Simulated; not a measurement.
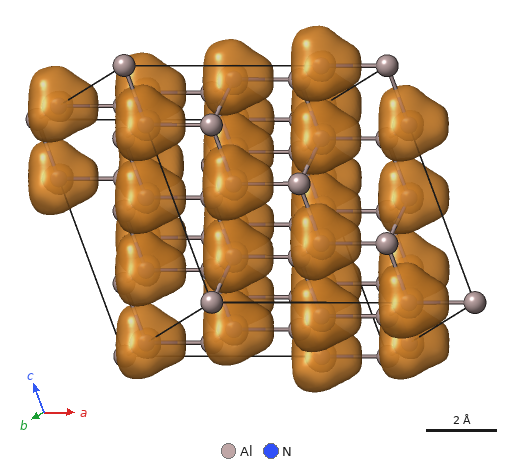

The picture shows: Al₁₆N₁₅ (cell with a defect). Isosurface of the electron localisation function at 0.7 (orange), seen at an oblique angle. Only the valence region is drawn (cores and ρ < 0.01 e/Å³ removed). Sticks mark near contacts.

Spin-polarised.

All numbers below come from DFT PBE, scalar-relativistic, plane waves, PAW.

Core electrons are frozen (PAW), and the valence fields are smoothed inside the atomic spheres.

```
CELL_PARAMETERS angstrom
-4.40317 -4.40317 4.40317
4.40317 -4.40317 -4.40317
4.40317 4.40317 4.40317
ATOMIC_POSITIONS crystal
Al 0.25000 0.00084 0.75000
Al 0.00162 0.00064 0.00064
Al 0.50084 0.75000 0.75000
Al 0.25000 0.75000 0.00084
Al 0.99936 0.75000 0.25098
Al 0.74902 0.99838 0.24902
Al 0.50064 0.00064 0.50162
Al 0.99936 0.25098 0.75000
Al 0.75098 0.49936 0.75000
Al 0.50064 0.50162 0.00064
Al 0.25000 0.49936 0.25098
Al 0.99916 0.49916 0.49916
Al 0.75098 0.75000 0.49936
Al 0.74902 0.24902 0.99838
Al 0.49838 0.24902 0.24902
Al 0.25000 0.25098 0.49936
N 0.00003 0.75000 0.99994
N 0.49994 0.50003 0.75000
N 0.25000 0.50003 0.99994
N 0.00006 0.50006 0.25010
N 0.75000 0.75000 0.25000
N 0.49994 0.75000 0.50003
N 0.00003 0.99994 0.75000
N 0.75000 0.25000 0.75000
N 0.49997 0.24990 0.99997
N 0.25000 0.25000 0.25000
N 0.00006 0.25010 0.50006
N 0.75010 0.50006 0.50006
N 0.74990 0.99997 0.99997
N 0.49997 0.99997 0.24990
N 0.25000 0.99994 0.50003
```

**What do the ELF domains correspond to?**

The surface consists of 15 regions on N in which the atom's valence shell and bonds are merged and one pocket between the atoms, centred on no nucleus (multi-centre or interstitial), counted in one cell of 31 atoms. Regions shared between cells count once.

Values along some short contacts:
Al–N (1.90 Å): the ELF peaks at about 0.90 in the valence shell of N, 0.8 Å from its nucleus, and is about 0.85 at the midpoint.

**Does the calculation give a band gap?**

It is gapless in this calculation (a metal or semimetal).

Run time: the PBE relaxation behind this (31 atoms in its input) took 64 s of wall time on 4 threads of Arm Neoverse V1, with a peak memory of 1 GiB. Command: `dft run input.yaml --threads 4 --pin off --max-ram 10240MiB --backend cpu --events-out ev --progress --plain --runs-dir out`. The host was shared, and the program was a development build.
